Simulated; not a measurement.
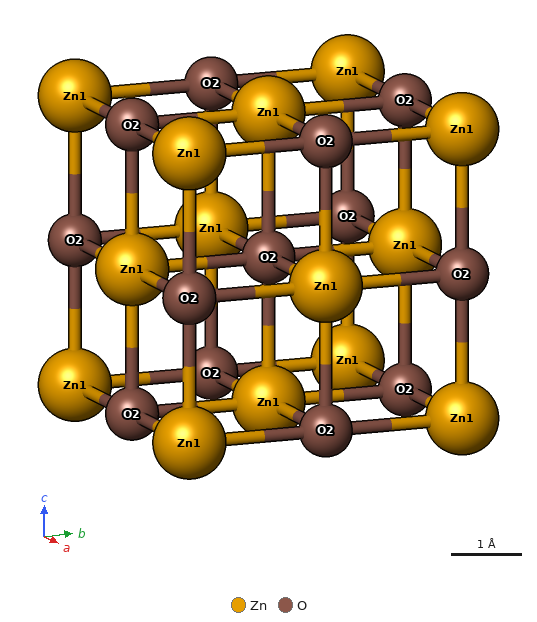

The starting structure (ball-and-stick view of the cell 4 times as large as that of the calculation, set on its symmetry axes, seen slightly off an axis; atoms are numbered from 1 in the order of the input). Near neighbours in the crystal (not all of them lie inside the picture): Zn has 6 O at 2.13 Å; O has 6 Zn at 2.13 Å.

ZnO: geometry relaxation

System: ZnO (Fm-3m, 2 atoms in the cell).
Method: DFT r2SCAN, scalar-relativistic, plane waves, PAW, no spin polarisation.

The structure was made by swapping elements on the sites of another compound; it need not be a known phase. It belongs to a series of runs on one base structure; here: Ni -> Zn on all its sites, cell and atoms relaxed. Figures and captions count atoms from 1; the log counts them from 0 in places.

What the program printed
```
Engine: dft, x86_64-unknown-linux-gnu
Pseudopotentials: kind: paw
Pseudopotential: Zn, paw, valence charge 12, recommended cutoff 500 eV (meta_gga), Zn.paw
Pseudopotential: O, paw, valence charge 6, recommended cutoff 500 eV (meta_gga), O.paw
Functional definition: r2SCAN
  parameter k0 = 0.174
  parameter k1 = 0.065
  parameter a1 = 4.9479
  exchange = r2scan_x(k0 = k0, k1 = k1, a1 = a1)
  correlation = r2scan_c
Crystal: 2 atoms, lattice volume = 19.393 Å³
Basis set: ecut = 500 eV, 531 PW (Γ), exchange–correlation on 96×96×96 points (64 copies of the dense FFT grid, shifted against one another)
Bands: 13, of which v1, the nominal top of the filled ones, is band 9 counted from 1 (8 counted from 0)
Symmetry: 48 space group operations
Space group: Fm-3m (ITA 225), of the structure as read, at distance tolerance 2.7e-5 Å
k-points: 72 of 1728
Non-local potential: Zn, projectors of the file, l = 0: 2, l = 1: 2, l = 2: 3, l = 3: 1
Non-local potential: O, projectors of the file, l = 0: 2, l = 1: 2, l = 2: 1
PAW form: soft (Blöchl's): semilocal exchange-correlation on the pseudo side does not see the compensation charge
PAW frozen core: Zn, regenerated for the run's functional (the file was generated under x = pbe(κ = 0.804, μ = 0.2195149727645171), c = pbe(β = 0.06672455060314922))
PAW frozen core: O, regenerated for the run's functional (the file was generated under x = pbe(κ = 0.804, μ = 0.2195149727645171), c = pbe(β = 0.06672455060314922))
PAW one-centre angular grid: Zn, 590 points (default); XC on 261 of its mesh's 2673 points in the sphere
PAW one-centre angular grid: O, 302 points (default); XC on 160 Gauss nodes
Initial density: superposition of atomic densities (neutral atoms: chi_scale 0, normalization atom), corrected by the library's trained network
Initial wavefunctions: pseudopotential atomic-orbital guess
Functional: x = r2scan, c = r2scan; τ floored in thin density (d = 2e-4 eV/Å³)
SCF iter   1: F=—  HF=-3894.709992 eV  |F-HF|=—  |Δ(HF+E_count)|=         —  Δρ=2.37e-2  dr2=5.23e-2  dr2_τ=4.83e-2  ethr=1.77e-3  ⟨swp⟩=5.1  Hψ=5277  notcnv=0
preconditioner: auto → none  [insulator: Δε(μ)=1.660 eV  Ē_g=17.280 eV  σ=0.020 eV  W_gap=1.00  n_scr=8 (ndim 8)  ℏωp=35.8 eV  f_vac=0.000  D(μ)=0.00/eV (n_scr^D=0)  ε∞_Penn≈5.3]
SCF iter   2: F=—  HF=-3894.721954 eV  |F-HF|=—  |Δ(HF+E_count)|=   1.20e-2  Δρ=4.44e-3  dr2=2.59e-3  dr2_τ=4.40e-4  ethr=2.90e-4  ⟨swp⟩=2.6  Hψ=2414  notcnv=0
SCF iter   3: F=—  HF=-3894.720419 eV  |F-HF|=—  |Δ(HF+E_count)|=   1.53e-3  Δρ=4.77e-3  dr2=1.62e-3  dr2_τ=1.23e-4  ethr=1.44e-5  ⟨swp⟩=2.3  Hψ=1844  notcnv=0
SCF iter   4: F=—  HF=-3894.720510 eV  |F-HF|=—  |Δ(HF+E_count)|=   9.10e-5  Δρ=2.20e-3  dr2=8.13e-4  dr2_τ=7.95e-5  ethr=8.99e-6  ⟨swp⟩=2.9  Hψ=1880  notcnv=0
SCF iter   5: F=—  HF=-3894.720322 eV  |F-HF|=—  |Δ(HF+E_count)|=   1.87e-4  Δρ=1.35e-4  dr2=1.29e-6  dr2_τ=6.23e-7  ethr=4.52e-6  ⟨swp⟩=2.2  Hψ=1451  notcnv=0
SCF iter   6: F=—  HF=-3894.720323 eV  |F-HF|=—  |Δ(HF+E_count)|=   2.98e-7  Δρ=4.00e-5  dr2=1.42e-7  dr2_τ=9.20e-9  ethr=5.56e-10  ⟨swp⟩=10.2  Hψ=7423  notcnv=0
SCF iter   7: F=-3894.720323 eV  HF=-3894.720323 eV  |F-HF|=2.49e-10  |Δ(HF+E_count)|=   1.80e-8  Δρ=1.86e-6  dr2=2.60e-10  dr2_τ=7.62e-11  ethr=5.56e-10  ⟨swp⟩=7.4  Hψ=5179  notcnv=0
SCF 1 converged in 7 iterations: F = -3894.720323 eV  dr2 = 2.60e-10
  greatest PAW one-centre occupation: 0.992 electrons in one spin orbital (limit 2), on the Zn atom at site 0 (counted from 0), in its partial waves of l = 2
relax step   1: F+E_penalty+E_count = -3894.72032256 eV  Δ(F+E_penalty+E_count) = +0.000e0 eV  max|allowed force component| = 1.040e-29 eV/Å  Δτ_max = 0.0000 Å  P = +0.364 GPa  Ω = 19.393 Å³  (7 SCF iters, dr2 threshold 1.00e-7 eV, accepted)
Crystal: 2 atoms, lattice volume = 19.415 Å³
Initial density: handed on by an earlier stage of this run
Initial wavefunctions: those handed on with the density
iter 1 solved again at ethr=1.53e-8 eV; its pass at ethr=3.10e-3 eV (dr2=2.75e-6 eV) is discarded
SCF iter   1: F=—  HF=-3894.720330 eV  |F-HF|=—  |Δ(HF+E_count)|=         —  Δρ=1.30e-4  dr2=2.51e-6  dr2_τ=8.19e-6  ethr=1.53e-8  ⟨swp⟩=2.1  Hψ=6444  notcnv=0
preconditioner: auto → none  [insulator: Δε(μ)=1.571 eV  Ē_g=17.078 eV  σ=0.020 eV  W_gap=1.00  n_scr=8 (ndim 8)  ℏωp=35.8 eV  f_vac=0.000  D(μ)=0.00/eV (n_scr^D=0)  ε∞_Penn≈5.4]
SCF iter   2: F=—  HF=-3894.720339 eV  |F-HF|=—  |Δ(HF+E_count)|=   9.07e-6  Δρ=6.50e-5  dr2=5.93e-7  dr2_τ=3.51e-8  ethr=1.39e-8  ⟨swp⟩=2.0  Hψ=1584  notcnv=0
SCF iter   3: F=-3894.720339 eV  HF=-3894.720339 eV  |F-HF|=2.46e-8  |Δ(HF+E_count)|=   1.77e-7  Δρ=2.41e-5  dr2=7.52e-8  dr2_τ=1.67e-8  ethr=1.11e-9  ⟨swp⟩=9.6  Hψ=7233  notcnv=0
SCF 2 converged in 3 iterations: F = -3894.720339 eV  dr2 = 7.52e-8
  Residual-converged pass: ⟨swp⟩=1.0  Hψ=1226  notcnv=0  max |occ|·‖R‖ = 7.1e-9 eV (tolerance 1.0e-8 eV)  dr2=7.52e-8  dr2_τ=1.67e-8  dr2_onsite=3.52e-9  max |Δocc| = 0.0e0
relax step   2: F+E_penalty+E_count = -3894.72033871 eV  Δ(F+E_penalty+E_count) = -1.616e-5 eV  max|allowed force component| = 2.498e-30 eV/Å  Δτ_max = 0.0000 Å  P = +0.152 GPa  Ω = 19.415 Å³  energy of the carried Pulay correction = -1.786e-5 eV  (3 SCF iters, dr2 threshold 2.00e-7 eV, accepted)
Crystal: 2 atoms, lattice volume = 19.430 Å³
iter 1 solved again at ethr=1.06e-8 eV; its pass at ethr=3.10e-3 eV (dr2=1.91e-6 eV) is discarded
SCF iter   1: F=—  HF=-3894.720329 eV  |F-HF|=—  |Δ(HF+E_count)|=         —  Δρ=1.05e-4  dr2=1.77e-6  dr2_τ=3.95e-6  ethr=1.06e-8  ⟨swp⟩=2.1  Hψ=6412  notcnv=0
preconditioner: auto → none  [insulator: Δε(μ)=1.567 eV  Ē_g=17.071 eV  σ=0.020 eV  W_gap=1.00  n_scr=8 (ndim 8)  ℏωp=35.7 eV  f_vac=0.000  D(μ)=0.00/eV (n_scr^D=0)  ε∞_Penn≈5.4]
SCF iter   2: F=—  HF=-3894.720333 eV  |F-HF|=—  |Δ(HF+E_count)|=   4.93e-6  Δρ=5.77e-5  dr2=4.55e-7  dr2_τ=2.88e-8  ethr=9.83e-9  ⟨swp⟩=2.0  Hψ=1587  notcnv=0
SCF iter   3: F=—  HF=-3894.720333 eV  |F-HF|=—  |Δ(HF+E_count)|=   1.23e-7  Δρ=2.25e-5  dr2=5.88e-8  dr2_τ=1.15e-8  ethr=2.53e-9  ⟨swp⟩=2.0  Hψ=1474  notcnv=0
SCF iter   4: F=-3894.720333 eV  HF=-3894.720333 eV  |F-HF|=3.57e-9  |Δ(HF+E_count)|=   1.04e-8  Δρ=8.11e-6  dr2=6.81e-9  dr2_τ=6.40e-10  ethr=3.19e-10  ⟨swp⟩=7.2  Hψ=4985  notcnv=0
SCF 3 converged in 4 iterations: F = -3894.720333 eV  dr2 = 6.81e-9
relax step   3: F+E_penalty+E_count = -3894.72033333 eV  Δ(F+E_penalty+E_count) = +5.381e-6 eV  max|allowed force component| = 2.630e-30 eV/Å  Δτ_max = 0.0000 Å  P = +0.003 GPa  Ω = 19.430 Å³  energy of the carried Pulay correction = -3.061e-5 eV  (4 SCF iters, dr2 threshold 5.74e-8 eV, accepted)
Initial wavefunctions: pseudopotential atomic-orbital guess (no wavefunctions were taken with the density)
iter 1 solved again at ethr=2.68e-8 eV; its pass at ethr=3.10e-3 eV (dr2=4.82e-6 eV) is discarded
SCF iter   1: F=—  HF=-3894.720368 eV  |F-HF|=—  |Δ(HF+E_count)|=         —  Δρ=1.04e-5  dr2=6.74e-9  dr2_τ=5.22e-9  ethr=2.68e-8  ⟨swp⟩=3.3  Hψ=8231  notcnv=0
preconditioner: auto → none  [insulator: Δε(μ)=1.567 eV  Ē_g=17.072 eV  σ=0.020 eV  W_gap=1.00  n_scr=8 (ndim 8)  ℏωp=35.7 eV  f_vac=0.000  D(μ)=0.00/eV (n_scr^D=0)  ε∞_Penn≈5.4]
SCF iter   2: F=—  HF=-3894.720367 eV  |F-HF|=—  |Δ(HF+E_count)|=   5.66e-7  Δρ=7.86e-6  dr2=3.15e-9  dr2_τ=5.46e-10  ethr=3.74e-11  ⟨swp⟩=2.1  Hψ=1582  notcnv=0
SCF iter   3: F=—  HF=-3894.720367 eV  |F-HF|=—  |Δ(HF+E_count)|=   3.04e-9  Δρ=1.88e-6  dr2=3.04e-10  dr2_τ=7.65e-11  ethr=1.75e-11  ⟨swp⟩=2.1  Hψ=1510  notcnv=0
SCF iter   4: F=—  HF=-3894.720367 eV  |F-HF|=—  |Δ(HF+E_count)|=  1.22e-10  Δρ=9.83e-7  dr2=1.42e-10  dr2_τ=2.20e-11  ethr=1.00e-12  ⟨swp⟩=6.5  Hψ=4576  notcnv=0
SCF iter   5: F=-3894.720367 eV  HF=-3894.720367 eV  |F-HF|=4.55e-13  |Δ(HF+E_count)|=  4.46e-11  Δρ=1.66e-7  dr2=3.39e-12  dr2_τ=5.80e-13  ethr=1.00e-12  ⟨swp⟩=5.7  Hψ=4016  notcnv=0
SCF 4 converged in 5 iterations: F = -3894.720367 eV  dr2 = 3.39e-12
relax step   4: F+E_penalty+E_count = -3894.72036724 eV  Δ(F+E_penalty+E_count) = -3.391e-5 eV  max|allowed force component| = 4.043e-30 eV/Å  Δτ_max = 0.0000 Å  P = +0.003 GPa  Ω = 19.430 Å³  stress off target by 2.76e-3 GPa  SCF on the basis re-selected at this cell (its energy is not comparable with the rows above)  (5 SCF iters)
```

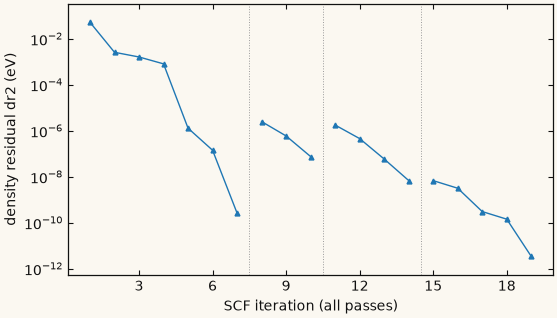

Convergence of the self-consistent field: density residual dr2 against the SCF iteration. The dotted lines part the SCF passes of the relaxation: geometry steps, rejected trials and re-solves on a re-selected basis. The passes take 7, 3, 4 and 5 iterations.

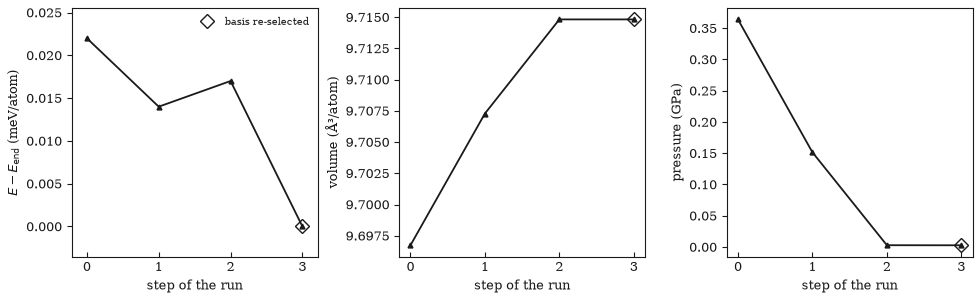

Progress of the relaxation, step by step (the first geometry is step 0 here and step 1 in the log). No atom moves by more than 0.005 Å relative to the cell. Cell: a = b = c 4.265 → 4.268 Å (+0.1 %). Volume +0.2 %. The space group stays Fm-3m (No. 225). The energy falls by next to nothing (0.0 meV per atom) in 2 geometry steps. All forces vanish by symmetry, so only the cell relaxes. Pressure: 0.36 GPa at the start and 0.00 GPa at the end. A last SCF at the same geometry on a re-selected plane-wave basis shifts the energy by next to nothing (0.0 meV per atom).

```
basis re-selected at this cell: Δ(F+E_penalty+E_count) = -3.391e-5 eV, ΔP = -0.000 GPa vs the last step (what re-selecting the basis moved, of the pressure what is left beyond the Pulay correction that the steps carried, after the strain that the cell walked since its last selection, with what the two solves' SCF thresholds leave and, on support functions, any second-order correction that the steps lacked; it is no measure of the basis error at this ecutwfc). This SCF's stress stands 2.76e-3 GPa from its target on what of the cell is left free (relax.cell.stress_tol is 1.00e-1 GPa) and its largest allowed force component is 4.04e-30 eV/Å (relax.f_tol is 1.00e-2 eV/Å): within both
SCF converged after 5 iterations
Free energy (F): -3894.720367 eV
Harris-Foulkes:  -3894.720367 eV  (|F-HF|=4.55e-13)
Internal energy: -3894.720367 eV  (E = F + TS)
E sigma→0 (E₀):  -3894.720367 eV
Fermi energy:    10.598004 eV
--- Per-component energies (eV) ---
  E_band       = 73.596932
  E_kinetic    = 307.408286
  E_local      = -1709.872129  (includes V_loc(G=0)·N_el)
  E_nonlocal   = 673.509657
  E_hartree    = 705.126222
  E_xc         = -196.560357
  E_vxc        = -157.888514  (∫ρ·V_xc dr)
  E_paw        = -2017.031826  (= ΣΔE_a)
  E_vpaw       = -459.186268  (= ΣTr[D̂ρ^β])
  E_aug_tail   = 0.001115  (compensation charges beyond the density's cutoff)
  E_vtau       = 9.372398  (kinetic-family band-sum trace: ∫τ·v_τ [+ j·A + Jᵃ·Aᵃ] dr)
  E_ewald      = -1657.086774
  E_core_change = -0.214560  (= ΣΔE_core)
  E_smearing   = -0.000000  (= −TS)
  E_closure    = 0.000000  (closes the sum)
  Σ components = -3894.720367   (vs F -3894.720367, Δ=0.00e0)
--- Forces (eV/Å), atoms counted from 1 ---
  atom   1  Zn    -0.00000000     0.00000000    -0.00000000
  atom   2  O      0.00000000    -0.00000000     0.00000000
  max |Σ_I F_I| component: 6.64e-30 eV/Å
--- Stress (GPa, compression-positive) ---
        0.002757      -0.000000       0.000000
       -0.000000       0.002757      -0.000000
       -0.000000      -0.000000       0.002757
  P = ⅓ Tr σ = 0.0028 GPa (0.028 kbar)
--- Band table (eV; the first three rows and the last of 72) ---
  k-point 0: bands = ["-9.7758", "4.8634", "4.8634", "4.8634", "5.0634", "5.0634", "8.3759", "8.3759", "8.3759", "11.3814", "28.6369", "28.6369", "28.6369"]
  k-point 1: bands = ["-9.7005", "4.8094", "4.8568", "4.8568", "4.9871", "4.9871", "7.7983", "8.4972", "8.4972", "12.0366", "26.3131", "28.2344", "28.2344"]
  k-point 2: bands = ["-9.4871", "4.5693", "4.6558", "4.6558", "4.9936", "4.9936", "6.8673", "8.7991", "8.7991", "13.2678", "24.0075", "27.0534", "27.0534"]
  k-point 71: bands = ["-8.2498", "4.0319", "4.1521", "4.1521", "5.3877", "5.5862", "6.3115", "6.3115", "7.7174", "17.5327", "21.2299", "21.2299", "22.9189"]
--- Relaxed structure (3 steps of the walk, 3 accepted, 1 SCFs on fresh bases) ---
  F+E_penalty+E_count = -3894.72036724 eV   max|allowed force component| = 4.043e-30 eV/Å   (the final SCF, on the basis selected at the relaxed cell)
  cell:  # Å, volume = 19.4297 Å³
    - [-4.394758378372446e-34, 2.13375735884731, 2.13375735884731]
    - [2.13375735884731, -2.227981277079101e-34, 2.13375735884731]
    - [2.13375735884731, 2.13375735884731, 2.4852378533493186e-34]
  atoms:
    - { symbol: Zn, position: [-2.4254821895641496e-37, 1.543488666117586e-37, 3.601473554173829e-37] }
    - { symbol: O, position: [0.5, 0.5, 0.5] }
```

Trajectory as extended XYZ (Å, eV, eV/Å), 4 frames, from step=1 to step=4
```
2
Lattice="0.0000 2.1324 2.1324 2.1324 0.0000 2.1324 2.1324 2.1324 0.0000" Properties=species:S:1:pos:R:3:forces:R:3 step=1 energy=-3894.72032 pressure_GPa=0.36
Zn    0.0000    0.0000    0.0000    0.0000   0.0000   0.0000
O     2.1324    2.1324    2.1324    0.0000   0.0000   0.0000
2
Lattice="0.0000 2.1332 2.1332 2.1332 0.0000 2.1332 2.1332 2.1332 0.0000" Properties=species:S:1:pos:R:3:forces:R:3 step=2 energy=-3894.72034 pressure_GPa=0.15
Zn    0.0000    0.0000    0.0000    0.0000   0.0000   0.0000
O     2.1332    2.1332    2.1332    0.0000   0.0000   0.0000
2
Lattice="0.0000 2.1338 2.1338 2.1338 0.0000 2.1338 2.1338 2.1338 0.0000" Properties=species:S:1:pos:R:3:forces:R:3 step=3 energy=-3894.72033 pressure_GPa=0.00
Zn    0.0000    0.0000    0.0000    0.0000   0.0000   0.0000
O     2.1338    2.1338    2.1338    0.0000   0.0000   0.0000
2
Lattice="0.0000 2.1338 2.1338 2.1338 0.0000 2.1338 2.1338 2.1338 0.0000" Properties=species:S:1:pos:R:3:forces:R:3 step=4 energy=-3894.72037 pressure_GPa=0.00
Zn    0.0000    0.0000    0.0000    0.0000   0.0000   0.0000
O     2.1338    2.1338    2.1338    0.0000   0.0000   0.0000
```

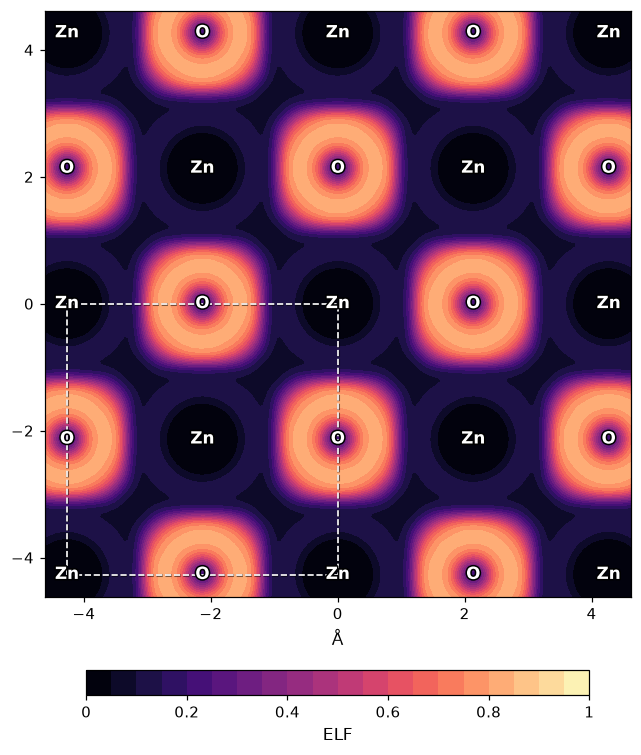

ELF on the (001) plane of the conventional cell. Zn–O (2.13 Å): the ELF is about 0.15 at the midpoint. The fields are those of the smooth PAW valence density.

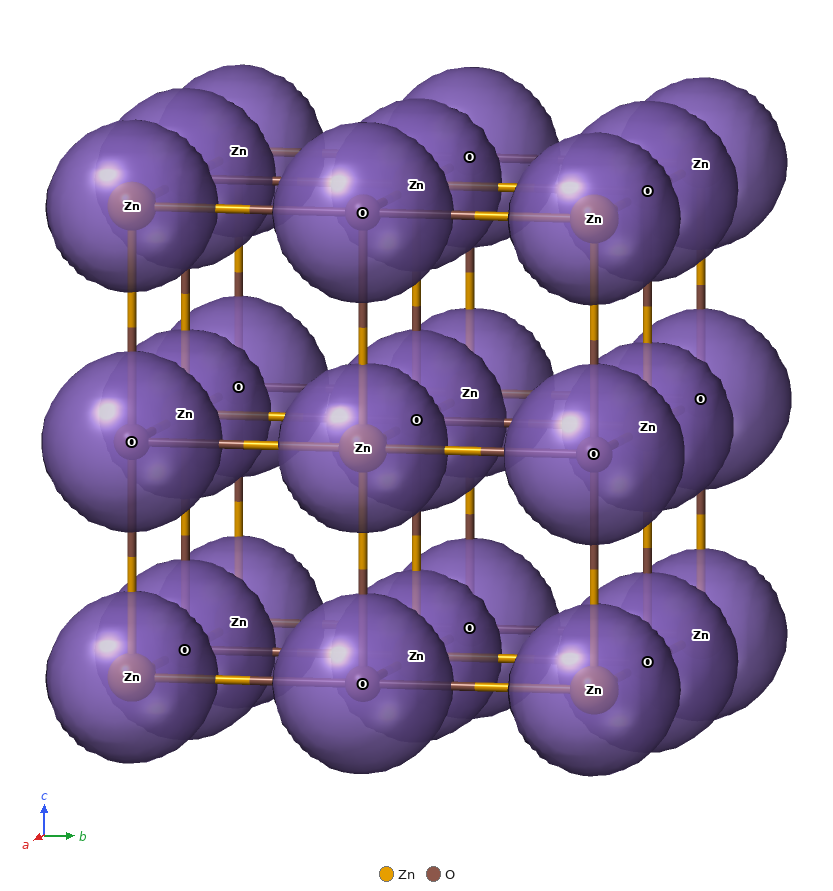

Isosurface of the valence pseudo-density at 0.8 e/Å³ (purple), seen slightly off an axis. Sticks mark near contacts. The outline is the cell set on symmetry axes. At this value the density breaks into separate islands; it holds about 75 % of the electrons treated as valence. It is pinched off along the Zn–O (2.13 Å) contacts. On the grid the lowest density along these lines, outside the cores, is 0.41 e/Å³ (Zn–O, 2.13 Å).

The run was set up as follows.

Input file
```yaml
crystal:
  lattice:
    - [0.0, 2.1324317144, 2.1324317144]
    - [2.1324317144, 0.0, 2.1324317144]
    - [2.1324317144, 2.1324317144, 0.0]
  atoms:
    - { symbol: Zn, position: [0.0, 0.0, 0.0] }
    - { symbol: O, position: [0.5, 0.5, 0.5] }
basis:
  ecutwfc: 500
kpoints:
  mp_grid: { grid: [12, 12, 12] }
hamiltonian:
  xc: r2scan
scf:
  occupations: { method: gaussian, width: 0.02 }
output:
  forces: true
  stress: true
  eigenvalues: true
  write_density: true
  write_potential: true
  elf: true
  volumetric_format: npy
relax:
  adjacent_minimum: "off"
  f_tol: 0.01
  max_steps: 60
  cell: { stress_tol: 0.1 }
```

Run as:
```bash
dft run input.yaml --threads 1 --pin off --max-ram 2560MiB --backend cpu --events-out ev --progress --plain --runs-dir out
```

Summary

```tsv
quantity	value
outcome	converged
space group (tolerance 0.01 Å)	Fm-3m (225)
electrons treated	18
free energy	−3894.7204 eV
Fermi energy	10.598 eV
gap on the k-point mesh	1.57 eV
pressure	0.00 GPa
final volume	19.43 Å³
largest force (length of the vector) at the end	under 0.001 eV/Å
final cell	a = 3.018 Å, b = 3.018 Å, c = 3.018 Å, α = 60.00°, β = 60.00°, γ = 60.00°
hardware	1 thread of AMD EPYC (Zen 3), 192 GiB of memory available, shared host
wall time	18 s
peak memory	0.42 GiB
```
